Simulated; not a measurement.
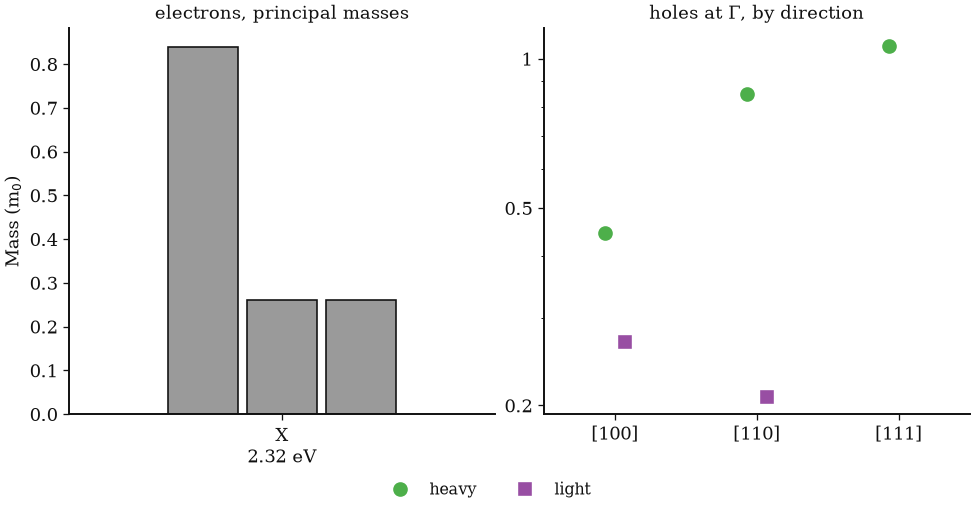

Effective masses at the band extrema of zincblende BeSe, space group F-43m, 2 atoms in the primitive cell, in a cell relaxed beforehand (cubic a = 5.128 Å), in units of the free-electron mass, from finite differences of the levels. Left, the three principal masses of each conduction valley, with its energy above the valence top; right, the masses of the bands that meet at the valence top. The light hole along [111] is left out. Each mass comes from the mean inverse mass of a pair of spin states, which spin-orbit coupling splits away from the extremum where the crystal has no centre of inversion.

PBEsol, built-in PAW set, spin-orbit coupling, no magnetisation, 8×8×8 k mesh, 420 eV cutoff.

Hole masses: heavy 0.444 and light 0.268 along [100], heavy 1.06 along [111].

Estimate the light-hole mass along [111] from the Luttinger form.

Along [100] the inverse masses are γ1 ∓ 2γ2, so γ1 = 2.99 and γ2 = 0.37. Along [111] they are γ1 ∓ 2γ3 and add up to 2γ1, which gives a light mass of 0.199. The run gives 0.199, and γ3 = 1.02.

What are the masses of the lowest valley?

It lies at X, 2.32 eV above the valence top, with one mass of 0.84 and two of 0.261. Its 3 equivalent valleys give a density-of-states mass N^(2/3) (m1 m2 m3)^(1/3) = 0.801, and averaged over them a conductivity mass 3/(1/m1 + 1/m2 + 1/m3) = 0.339.

Not shown: a further valence band at Γ, 0.446 eV under the top.

The PAW data sets were made with another functional. LDA, GGA and most meta-GGA functionals understate gaps. An understated gap makes light masses too light.

Timing: the run behind this (2 atoms in its input) took 12 s of wall time on one thread of Arm Neoverse V1, with a peak memory of 0.34 GiB. Launch command: `dft run input.yaml --threads 1 --pin off --max-ram 3072MiB --backend cpu --events-out ev --progress --plain --runs-dir out`. The host was shared, so the time is rough. The program was a development build.
